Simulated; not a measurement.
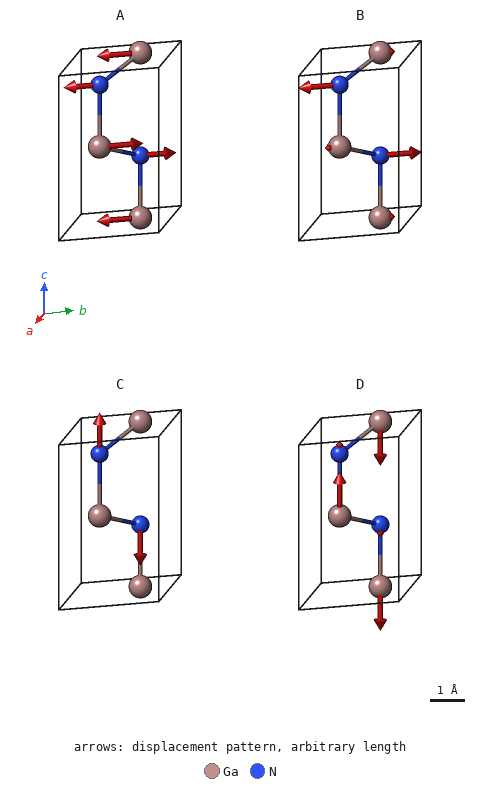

Four optical modes of solid GaN relaxed at 5 GPa at the zone centre, in no order (one member of each degenerate set). The red arrows are the displacements of the atoms (eigenvector over the root of the mass), of arbitrary overall length and sign. The picture is a ball-and-stick view of the cell of the calculation, seen slightly off an axis.

Computed with DFT PBEsol, scalar-relativistic, plane waves, PAW. Set-up: plane-wave cutoff 420 eV; k-point mesh 12 × 12 × 6; occupations fixed; target pressure 5 GPa; no spin polarisation.

Frequencies are those without the non-analytic (LO–TO) term.

Question: Order them from the lowest to the highest frequency (imaginary ones first).

Answer: A (135 cm⁻¹), D (336 cm⁻¹), B (576 cm⁻¹), C (700 cm⁻¹). A, E₂: All motion is along b; atoms of one kind move against one another, with no net shift of any sublattice; it mainly bends the Ga–N bonds; the kinetic energy is shared as Ga 88 %, N 12 %. D, B₁: All motion is along c; atoms of one kind move against one another, with no net shift of any sublattice. B, E₂: All motion is along b; atoms of one kind move against one another, with no net shift of any sublattice; it stretches short Ga–N bonds (1.93 Å); the kinetic energy is shared as N 88 %, Ga 12 %. C, B₁: The Ga atoms hardly move; all motion is along c; atoms of one kind move against one another, with no net shift of their sublattice; it stretches short Ga–N bonds (1.94 Å).

Run time: the PBEsol phonon run behind this took 1.7 min of wall time on one thread of AMD EPYC 9R45 (Zen 5), with a peak memory of 1.4 GiB. Launch command: `dft run input.yaml --threads 1 --pin off --max-ram 3072MiB --backend cpu --events-out ev --progress --plain --runs-dir out`. The host was shared with other jobs. The program was a development build.
